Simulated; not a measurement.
```cif
data_structure
_symmetry_space_group_name_H-M 'P 1'
_symmetry_Int_Tables_number 1
_cell_length_a 5.7103
_cell_length_b 5.7103
_cell_length_c 24.0567
_cell_angle_alpha 90.000
_cell_angle_beta 90.000
_cell_angle_gamma 90.000
_cell_volume 784.42
loop_
_atom_site_label
_atom_site_type_symbol
_atom_site_fract_x
_atom_site_fract_y
_atom_site_fract_z
_atom_site_occupancy
Ti1 Ti 0.25000 0.25000 0.33255 1
Ti2 Ti 0.25000 0.75000 0.33255 1
Ti3 Ti 0.75000 0.25000 0.33255 1
Ti4 Ti 0.75000 0.75000 0.33255 1
Ti5 Ti 0.50000 0.50000 0.41647 1
Ti6 Ti 0.50000 0.00000 0.41647 1
Ti7 Ti 0.00000 0.50000 0.41647 1
Ti8 Ti 0.00000 0.00000 0.41647 1
Ti9 Ti 0.75025 0.74883 0.50307 1
Ti10 Ti 0.75084 0.24898 0.50174 1
Ti11 Ti 0.25006 0.74950 0.50166 1
Ti12 Ti 0.25085 0.24934 0.50318 1
Ti13 Ti 0.00041 0.99847 0.58474 1
Ti14 Ti 0.00248 0.49869 0.58472 1
Ti15 Ti 0.50011 0.99667 0.58467 1
Ti16 Ti 0.50283 0.49648 0.58474 1
Br1 Br 0.75244 0.24571 0.66411 1
Br2 Br 0.25274 0.74591 0.66405 1
```

Relaxed with some atoms or directions held in place (force components of up to 0.5 eV/Å remain); computed without spin polarisation.

These are results of DFT PBE+D3(BJ), scalar-relativistic, plane waves, PAW, not measurements.

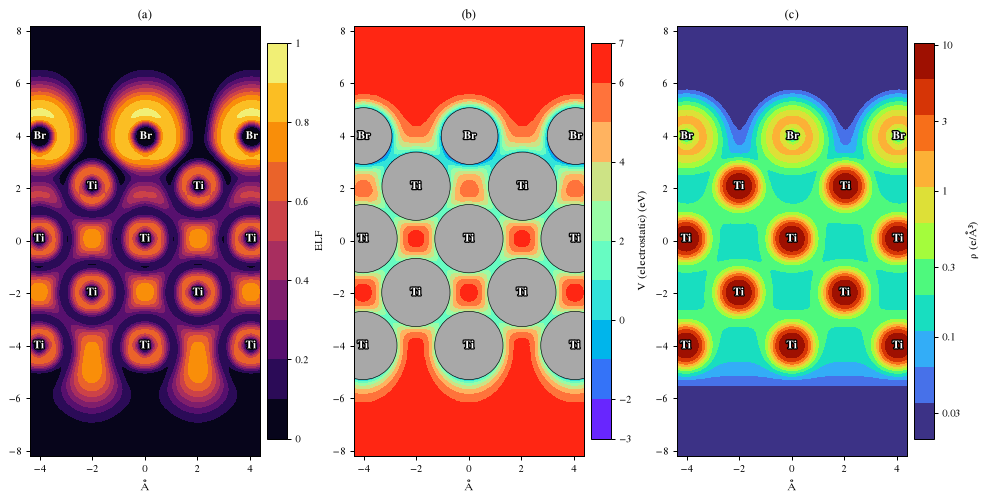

Ti8Br (slab). (a) ELF; (b) electrostatic potential (local pseudopotential plus Hartree) felt by an electron; (c) valence charge density (pseudo) on the (110) plane of the calculation cell, a cut from vacuum to vacuum. Grey discs cover the atomic cores in the potential map.

The density is the valence pseudo-density of a PAW calculation; it isn't the true density close to the nuclei.

### Describe what can be read from this map.

- The plane passes through Ti and Br nuclei.
- Ti–Br (2.76 Å): ρ is about 0.26 e/Å³ halfway, with its minimum of 0.22 e/Å³ about 1.2 Å from Ti; the ELF is about 0.40 at the midpoint.
- Ti–Ti (2.83 Å): the density is about 0.22 e/Å³ at the midpoint; the ELF is about 0.25 at the midpoint: no localised pair shows between them.
- Ti–Ti (2.86 Å): ρ is about 0.21 e/Å³ halfway; the ELF is about 0.25 at the midpoint; no shared electron pair shows on this line.
- Ti–Ti (2.88 Å): ρ at the midpoint is about 0.2 e/Å³; the ELF is about 0.25 at the midpoint (no localised pair shows between them).
- The density dies away to nearly zero in the vacuum.
- The features right at Ti lie inside the PAW spheres, where the map follows smoothed inner orbitals and isn't to be read closely.
- Outside the cores the potential energy rises away from the atoms and is highest in the vacuum; its zero is arbitrary.

The PBE+D3(BJ) relaxation behind this (18 atoms in its input) took 8.6 min (wall time) on 4 threads of Arm Neoverse V2, with a peak memory of 2.4 GiB. Launch command: `dft run input.yaml --threads 4 --pin off --max-ram 10240MiB --backend cpu --events-out ev --progress --plain --runs-dir out`. The host was shared, so the time is rough. The program was a development build.
